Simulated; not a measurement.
**ZrSiO4: 7 runs along one coordinate**

System: ZrSiO4 (I4₁/amd, 12 atoms in the cell).
Method: Kohn-Sham DFT of a periodic cell, PBE, all-electron LAPW, scalar-relativistic, no spin polarisation.

The 7 runs differ only in the geometry, by an even scaling of the cell at fixed fractional positions. The structure derives from an entry of the Crystallography Open Database.

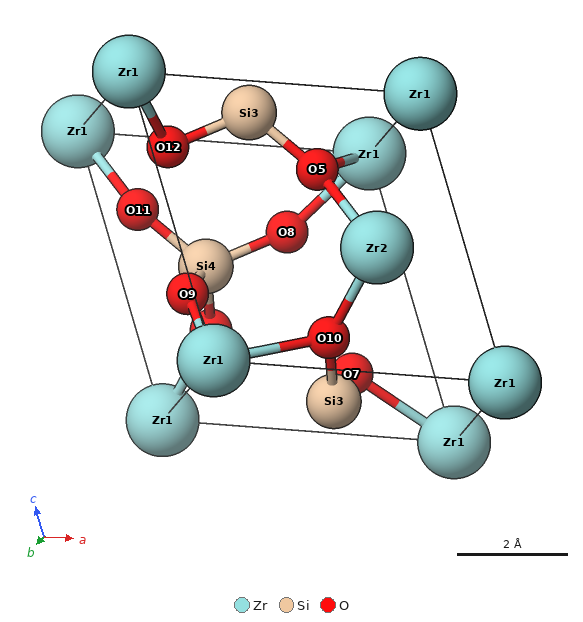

Figure 1. The structure of run 4 (ball-and-stick view of the cell of the calculation, seen at an oblique angle; atoms are numbered from 1 in the order of the input).

**Input of run 4**
```yaml
crystal:
  lattice:
    - [-3.3035, 3.3035, 2.991]
    - [3.3035, -3.3035, 2.991]
    - [3.3035, 3.3035, -2.991]
  atoms:
    - { symbol: Zr, position: [0.0, 0.0, 0.0] }
    - { symbol: Zr, position: [0.75, 0.25, 0.5] }
    - { symbol: Si, position: [0.5, 0.5, 0.0] }
    - { symbol: Si, position: [0.25, 0.75, 0.5] }
    - { symbol: O, position: [0.6797, 0.4958, 0.8161] }
    - { symbol: O, position: [0.2458, 0.9297, 0.3161] }
    - { symbol: O, position: [0.6797, 0.8636, 0.1839] }
    - { symbol: O, position: [0.6136, 0.9297, 0.6839] }
    - { symbol: O, position: [0.0703, 0.3864, 0.3161] }
    - { symbol: O, position: [0.5042, 0.3203, 0.1839] }
    - { symbol: O, position: [0.0703, 0.7542, 0.6839] }
    - { symbol: O, position: [0.1364, 0.3203, 0.8161] }
kpoints:
  mp_grid: { grid: [6, 6, 6] }
scf:
  occupations: { method: fermi_dirac, width: 0.05 }
hamiltonian:
  xc: pbe
  pseudopotentials: { kind: all_electron, lapw: { basis_error: 0.001 } }
output:
  forces: true
  stress: true
  eigenvalues: true
```

Command:
```bash
dft run input.yaml --threads 8 --pin off --max-ram 24576MiB --backend cpu --events-out ev --progress --plain --runs-dir out
```

Lattice vectors (Å) and fractional positions of run 4:
```
  -3.303500    3.303500    2.991000
   3.303500   -3.303500    2.991000
   3.303500    3.303500   -2.991000
Zr  0.000000  0.000000  0.000000
Zr  0.750000  0.250000  0.500000
Si  0.500000  0.500000  0.000000
Si  0.250000  0.750000  0.500000
O   0.679700  0.495800  0.816100
O   0.245800  0.929700  0.316100
O   0.679700  0.863600  0.183900
O   0.613600  0.929700  0.683900
O   0.070300  0.386400  0.316100
O   0.504200  0.320300  0.183900
O   0.070300  0.754200  0.683900
O   0.136400  0.320300  0.816100
```

Run 6 differs from it as follows:
```diff
-    - [-3.3035, 3.3035, 2.991]
-    - [3.3035, -3.3035, 2.991]
-    - [3.3035, 3.3035, -2.991]
+    - [-3.3469720905, 3.3469720905, 3.0303597768]
+    - [3.3469720905, -3.3469720905, 3.0303597768]
+    - [3.3469720905, 3.3469720905, -3.0303597768]
```

**Results, with one run withheld**

| run | volume per atom (Å³) | free energy per atom, from the lowest run given (meV) | pressure (GPa) | gap on the mesh (eV) |
| --- | --- | --- | --- | --- |
| 1 | 10.228 | 67.09 | 24.37 | 5.06 |
| 2 | 10.445 | 38.49 | 17.86 | 4.95 |
| 3 | 10.663 | 18.30 | 11.97 | 4.84 |
| 4 | 10.880 | 5.72 | 6.65 | 4.74 |
| 5 | 11.098 | 0.00 | 1.85 | 4.64 |
| 6 | 11.316 | ? | ? | ? |
| 7 | 11.533 | 6.58 | −6.41 | 4.44 |

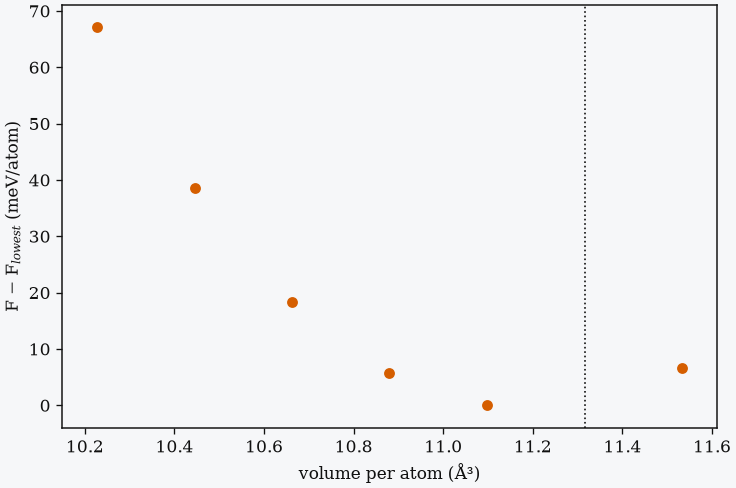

Figure 2. Free energy per atom of the runs given; the dotted line marks run 6.

What should run 6 give?

A cubic polynomial in V^(−2/3) (the Birch–Murnaghan form), fitted to the 6 runs given, misses them by at most 0.03 meV per atom. With x = V^(−2/3) − 0.20475 Å⁻², it reads F = 9.8675 + 4296.2 x + 4.4613e+05 x² + 2.9291e+05 x³ (meV per atom). At run 6 it gives 0.50 meV per atom, and the run itself gives 0.49. The slope of the fit gives a pressure −dF/dV of −2.50 GPa there, and the run prints −2.49 GPa. The fit has its minimum at 11.188 Å³ per atom, where V d²F/dV² gives 225 GPa. Cell shape and fractional positions are held, so this is the stiffness under even scaling; the relaxed bulk modulus wasn't computed. The gap on the mesh goes, without turning, from 5.06 eV in run 1 to 4.44 eV in run 7; run 6 has 4.54 eV. These are gaps of this functional on this mesh, which can miss the band edges; they aren't the measured gap.

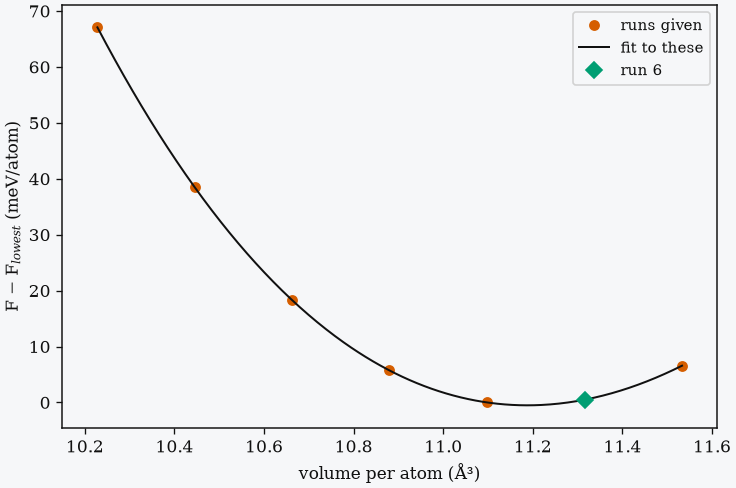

Figure 3. The fit and the withheld run.

**Output, shortened to warnings, some set-up lines, iterations and results (run 6)**
```
Basis set: ecut = 531.6788067727772 eV, 3811 PW (Γ), exchange–correlation at level 2
Symmetry: 16 space group operations
k-points: 30 of 216
Initial density: superposition of atomic densities (chi_scale 0.1, normalization cell, long waves kept (reshape's long-wave potential 0.04 eV rms))
[...]
SCF iter   1: F=—  HF=-228057.376872 eV  |F-HF|=—  |Δ(HF+E_count)|=         —  Δρ=1.53e-1  dr2=3.44e1  ethr=2.33e-2  ⟨swp⟩=2.0  Hψ=17984  notcnv=0
SCF iter   2: F=—  HF=-228043.879666 eV  |F-HF|=—  |Δ(HF+E_count)|=    1.35e1  Δρ=3.36e-2  dr2=6.83e-1  ethr=4.61e-4  ⟨swp⟩=2.7  Hψ=14188  notcnv=0  defer=1
SCF iter   3: F=—  HF=-228043.500832 eV  |F-HF|=—  |Δ(HF+E_count)|=         —  Δρ=2.79e-2  dr2=1.11e0  ethr=4.61e-4  ⟨swp⟩=3.0  Hψ=8810  notcnv=0
SCF iter   4: F=—  HF=-228043.461637 eV  |F-HF|=—  |Δ(HF+E_count)|=   3.92e-2  Δρ=5.77e-3  dr2=6.07e-2  ethr=4.61e-4  ⟨swp⟩=3.0  Hψ=8289  notcnv=0
SCF iter   5: F=—  HF=-228043.450918 eV  |F-HF|=—  |Δ(HF+E_count)|=   1.07e-2  Δρ=2.51e-3  dr2=8.57e-3  ethr=4.10e-5  ⟨swp⟩=2.0  Hψ=8099  notcnv=0
SCF iter   6: F=—  HF=-228043.449933 eV  |F-HF|=—  |Δ(HF+E_count)|=   9.85e-4  Δρ=5.01e-4  dr2=4.90e-4  ethr=5.79e-6  ⟨swp⟩=3.0  Hψ=7848  notcnv=0
SCF iter   7: F=—  HF=-228043.450319 eV  |F-HF|=—  |Δ(HF+E_count)|=   3.86e-4  Δρ=1.37e-4  dr2=3.42e-5  ethr=3.31e-7  ⟨swp⟩=3.0  Hψ=8377  notcnv=0
SCF iter   8: F=—  HF=-228043.450320 eV  |F-HF|=—  |Δ(HF+E_count)|=   7.99e-7  Δρ=4.02e-5  dr2=1.95e-6  ethr=2.31e-8  ⟨swp⟩=3.0  Hψ=8457  notcnv=0
SCF iter   9: F=-228043.450322 eV  HF=-228043.450322 eV  |F-HF|=5.21e-8  |Δ(HF+E_count)|=   2.46e-6  Δρ=6.65e-6  dr2=5.43e-8  ethr=1.32e-9  ⟨swp⟩=3.0  Hψ=8526  notcnv=0
SCF 1 converged in 9 iterations: F = -228043.450322 eV  dr2 = 5.43e-8
SCF converged after 9 iterations
Free energy (F): -228043.450322 eV
Harris-Foulkes:  -228043.450322 eV  (|F-HF|=5.21e-8)
Internal energy: -228043.450322 eV  (E = F + TS)
E sigma→0 (E₀):  -228043.450322 eV
Fermi energy:    10.833233 eV
--- Per-component energies (eV) ---
  E_band       = -17975.090567
  E_kinetic    = 234498.641397
  E_xc         = -9229.828966
  E_electrostatic = -453312.262754  (all electrons and nuclei)
  E_smearing   = -0.000000  (= −TS)
  E_closure    = 0.000000  (closes the sum)
  E_atoms      = -227940.564873  (free atoms, spherical and without spin; not in F)
  Σ components = -228043.450322   (vs F -228043.450322, Δ=0.00e0)
  Basis errors (estimates in eV, not in F): energy 5.6e-4 per atom: plane waves 5.1e-4 (3.1e-4 summed), levels above the bands 1.3e-75, relativity 7.6e-8, radial functions 5.1e-5, core shells 5.5e-11; eigenvalues (radial functions only) 8.1e-6; not estimated: angular momenta, meshes, grids; target …
--- Forces (eV/Å), atoms counted from 1 ---
  atom   1  Zr    -0.00000000    -0.00000000     0.00000000
  atom   2  Zr    -0.00000000    -0.00000000     0.00000000
  atom   3  Si     0.00000000     0.00000000     0.00000000
  atom   4  Si     0.00000000     0.00000000     0.00000000
  atom   5  O      0.03985362    -0.00000000     0.02388405
  atom   6  O      0.00000000     0.03985362     0.02388405
  atom   7  O     -0.03985362     0.00000000     0.02388405
  atom   8  O      0.00000000    -0.03985362     0.02388405
  atom   9  O      0.03985362    -0.00000000    -0.02388405
  atom  10  O      0.00000000    -0.03985362    -0.02388405
  atom  11  O     -0.03985362     0.00000000    -0.02388405
  atom  12  O      0.00000000     0.03985362    -0.02388405
  max |Σ_I F_I| component: 2.78e-17 eV/Å
--- Stress (GPa, compression-positive) ---
       -2.081720       0.000000      -0.000000
        0.000000      -2.081720      -0.000000
       -0.000000      -0.000000      -3.301809
  P = ⅓ Tr σ = -2.4884 GPa (-24.884 kbar)
```

Cost: 7 timed runs behind this (PBE single point; inputs of 12 atoms) took 69 to 87 s of wall time each (median 70 s), on 8 threads of Intel Xeon at 2.5 GHz (Skylake/Cascade Lake). The hosts were shared, so the times are rough. The program was a development build.
